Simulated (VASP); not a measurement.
HfH2, space group I4/mmm (No. 139), a = 3.478 Å, b = 3.478 Å, c = 4.361 Å, α = 90.00°, β = 90.00°, γ = 90.00°

```csv
site,Wyckoff,x,y,z
Hf,2a,0.0000,0.0000,0.0000
H,4d,0.5000,0.0000,0.2500
```

Source: an entry of the Crystallography Open Database, as set up for an electronic-structure calculation.

Describe the coordination of Hf.

HfH8: a slightly distorted cube (coordination number 8, S = 0.31; next best hexagonal bipyramid, S = 8.7). Bonds: 8 × Hf–H 2.05 Å. The next neighbour, not counted, lies at 3.29 Å.

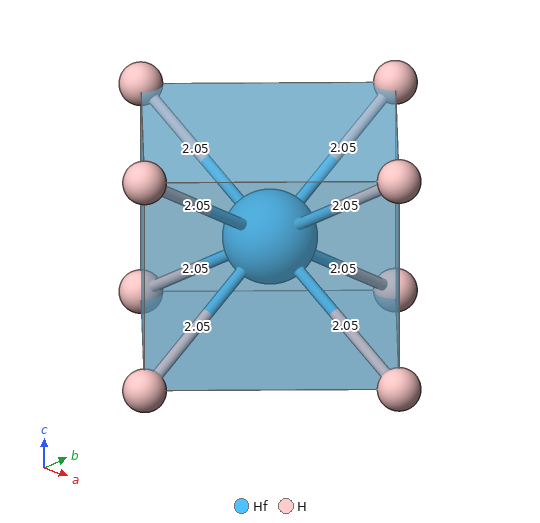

The polyhedron about Hf. Continuous shape measures are computed against ideal polyhedra (0 is ideal; above about 3 the distortion is strong).

Cost: the PBE single point behind this (3 atoms in its input) took 72 s of wall time on one MPI rank of AMD EPYC 7R43 (Zen 3). The command was `mpirun -np 1 vasp_std > vasp.out`. The host was shared with other jobs.
